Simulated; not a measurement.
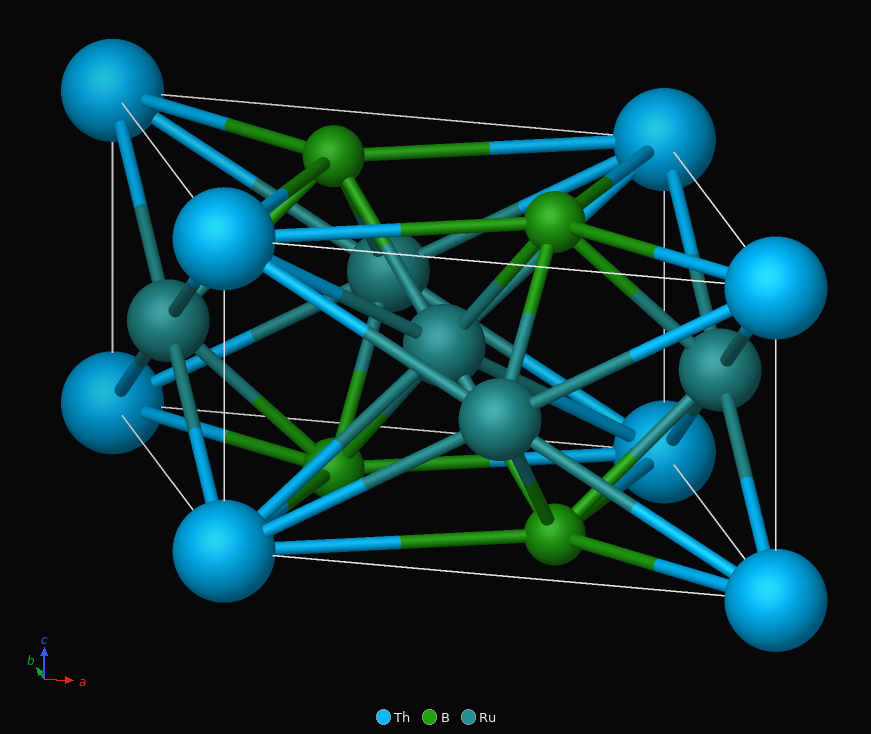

This ball-and-stick model is shown slightly off an axis. The parallelepiped is the conventional unit cell.

ThB2Ru3, CeCo₃B₂ type, space group P6/mmm (No. 191), a = 5.545 Å, b = 5.545 Å, c = 3.074 Å, α = 90.00°, β = 90.00°, γ = 120.00°. Provenance: a structure as deposited in the Crystallography Open Database. Earlier steps of the study may have refined or changed the cell and positions. A calculation with the program used it as input.

This one geometry was computed with an electronic-structure code (DFT, plane waves, PAW) at five levels of theory: PBEsol, PBE, r2SCAN, LDA and PBE with spin-orbit coupling.

Question: Which level gives the highest pressure at this volume, and what does that say about its equilibrium volume?

Answer: Highest: PBE (0.0 GPa) and PBE with spin-orbit coupling (-0.1 GPa), which points to the largest equilibrium volume. Lowest, with the smallest volume: LDA (-11.3 GPa). Levels within 0.5 GPa of each other can't be told apart.

Question: How does the band gap change with the level of theory?

Answer: All levels give a metal.

Question: Collect the results in a table.

Answer:
| level | cutoff (eV) | k-mesh of the run's cell | gap (eV) | pressure (GPa) |
| --- | --- | --- | --- | --- |
| PBEsol | 420 | 6×6×10 | metal | -7.0 |
| PBE | 420 | 6×6×10 | metal | 0.0 |
| r2SCAN | 500 | 6×6×10 | metal | -2.5 |
| LDA | 420 | 6×6×10 | metal | -11.3 |
| PBE with spin-orbit coupling | 420 | 6×6×10 | metal | -0.1 |

Gaps are taken on the k-mesh, the band path or extra points of each run.

Wall times with 6 atoms in the input: LDA single point, 3 s; PBEsol single point, 3 s; r2SCAN single point, 7.9 s; PBE single point, 23 s; PBE single point with spin-orbit coupling, 29 s. They ran on 4 threads of Arm Neoverse V1. Launch command: `dft run input.yaml --threads 4 --pin off --max-ram 8192MiB --backend cpu --events-out ev --progress --plain --runs-dir out`. The times give a sense of scale, and aren't a controlled comparison. The hosts were shared, and the program was a development build.
